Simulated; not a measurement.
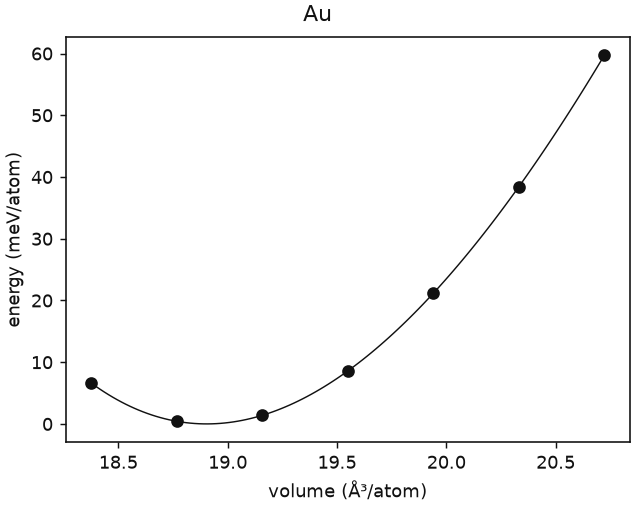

The picture above shows the energy against volume for Au, space group P-1 (No. 2).

The given structure:
```
CELL_PARAMETERS angstrom
2.81549 0.00000 0.00000
-0.01296 2.82018 0.00000
-1.13789 -1.18541 4.92401
ATOMIC_POSITIONS crystal
Au 0.67286 0.66596 0.27405
Au 0.32714 0.33404 0.72594
```

Computed with an electronic-structure code: plane-wave DFT, no spin polarisation; energies at scaled volumes of the given cell, shape and fractions fixed, counted from the fit's minimum, third-order Birch-Murnaghan fit. Level: r2SCAN.

k mesh 10×10×6; occupations Fermi–Dirac; smearing width 0.05 eV; potentials built-in PAW; wave cutoff 500 eV; density cutoff 2000 eV.

From this curve and the settings, what does the calculation give for the pressure at the same points?

The pressure falls from 4.14 GPa at volume 18.38 Å³/atom to −9.47 GPa at 20.72 Å³/atom, and changes sign near 18.91 Å³/atom.

```tsv
volume (Å³/atom)	pressure (GPa)
18.38	4.14
18.77	1.00
19.16	-1.73
19.55	-4.10
19.94	-6.15
20.33	-7.93
20.72	-9.47
```

Note: spin-orbit coupling left out, heavy elements; shape and atomic fractions are frozen while scaling, which makes layered, chain and framework solids too stiff.

Timing: the r2SCAN equation of state behind this (2 atoms in its input) took 4.3 min (wall time) on 2 threads of AMD EPYC (Zen 3). The host was shared, and the program was a development build.
